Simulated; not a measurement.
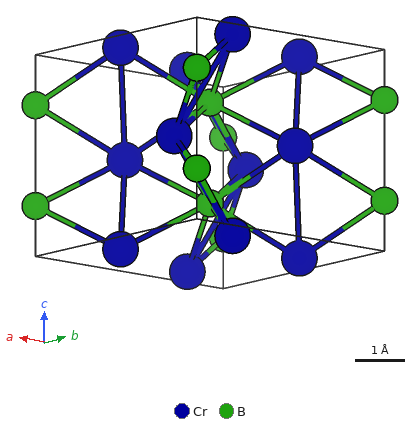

Normal modes of a crystal of Cr₂B, space group I4/mcm (No. 140), at the zone centre. Style: ball-and-stick. Shown: the conventional cell (2 times the calculation's cell), from a free direction. Lengths and directions refer to the drawn axes.

Method: DFT PBE, scalar-relativistic, plane waves, PAW. (plane-wave cutoff 420 eV; k-point mesh 12 × 12 × 12; occupations fermi dirac; smearing width 0.15 eV; no spin polarisation)

The frequencies depend somewhat on the k-mesh and the smearing.

> List the optical modes.

The calculation's cell holds 6 atoms, so there are 15 optical modes, in 11 levels. The optical modes span 2A₂g + 2E_u + 2E_g + A₁g + B₂g + B₁u + B₁g + A₂u. One level is unstable (imaginary frequency).

| level | symmetry | frequency (cm⁻¹) | activity |
| --- | --- | --- | --- |
| 1 | A₂g | 94i | silent |
| 2 | E_u | 268 | infrared-active |
| 3 | E_g | 274 | Raman-active |
| 4 | A₁g | 283 | Raman-active |
| 5 | B₂g | 294 | Raman-active |
| 6 | B₁u | 307 | silent |
| 7 | B₁g | 333 | Raman-active |
| 8 | A₂g | 468 | silent |
| 9 | A₂u | 498 | infrared-active |
| 10 | E_g | 626 | Raman-active |
| 11 | E_u | 642 | infrared-active |

In this calculation the crystal has no gap, so free carriers would screen its infrared response.

The modes drawn as arrows (one member of each degenerate set), 6 of the levels:

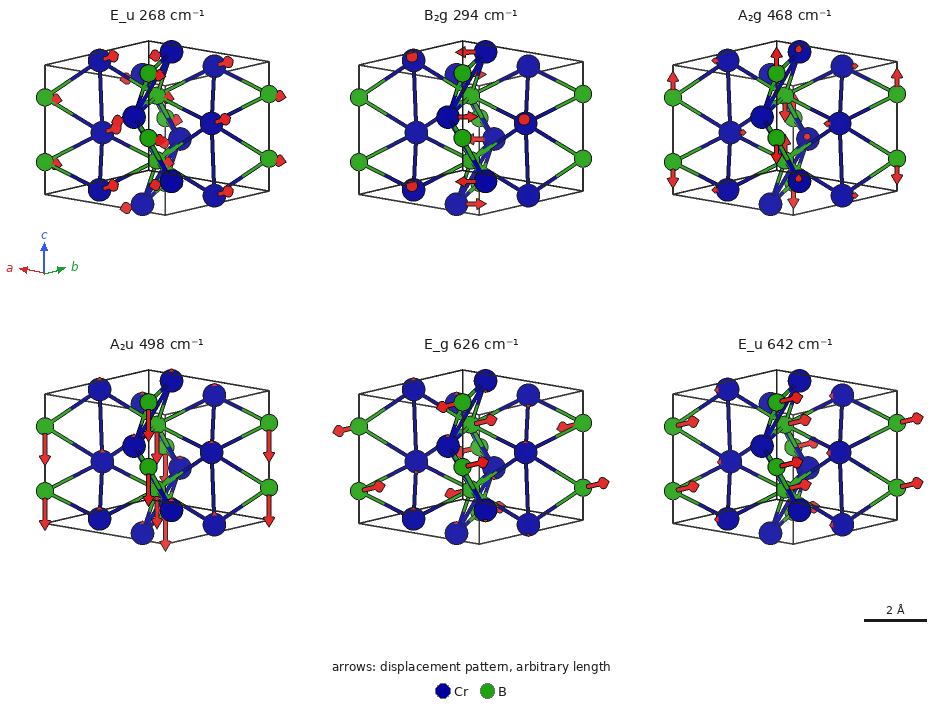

Time and hardware: the PBE phonon run behind this took 36 min of wall time on one thread of Intel Xeon at 2.7 GHz, with a peak memory of 2.4 GiB. Launch command: `dft run input.yaml --threads 1 --pin off --max-ram 2560MiB --backend cpu --events-out ev --progress --plain --runs-dir out`. The host was shared, so the time is rough. The program was a development build.
